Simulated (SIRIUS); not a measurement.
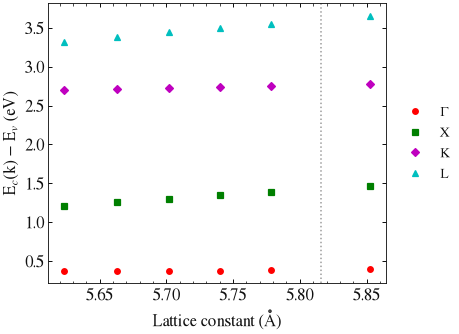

Lowest conduction level at each named k point, counted from the valence-band top at L. One run is left out (dotted line).

System: rocksalt AgBr, space group Fm-3m (No. 225), 2 atoms in the primitive cell. The cell is scaled uniformly. SIRIUS 7.12.0; LDA, all-electron FP-LAPW, no spin polarisation, no spin-orbit coupling, 8×8×8 k mesh.

```
       cell  Γ (eV)  X (eV)  K (eV)  L (eV)
a = 5.623 Å    0.38    1.21    2.70    3.32
a = 5.663 Å    0.38    1.26    2.71    3.38
a = 5.702 Å    0.38    1.30    2.73    3.44
a = 5.740 Å    0.38    1.34    2.74    3.50
a = 5.778 Å    0.38    1.39    2.75    3.55
a = 5.853 Å    0.39    1.46    2.78    3.65
```

> Estimate the values at a = 5.816 Å.

Fits through the other points against the logarithm of the volume give 0.39 eV at Γ, 1.42 eV at X, 2.77 eV at K and 3.60 eV at L (straight lines). The run itself gives 0.39, 1.43, 2.77 and 3.60 eV, within 0.01 eV of the estimates.

> What are the deformation potentials dE/d ln V?

Straight lines against ln V have slopes of +0.1 eV at Γ, +2.1 eV at X, +0.7 eV at K and +2.7 eV at L.

> Which of these conduction levels is lowest, and does that change?

The lowest is the one at Γ, over the whole range, so among these points the gap stays indirect.

Spin-orbit coupling is left out, which matters for Br. LDA, GGA and most meta-GGA functionals understate gaps.

Timing: 7 timed runs behind this (LDA equation of state; inputs of 2 atoms) took 35 to 38 s of wall time each (median 37 s), on one thread of Intel Xeon 6975P-C (Granite Rapids). The hosts were shared with other jobs.
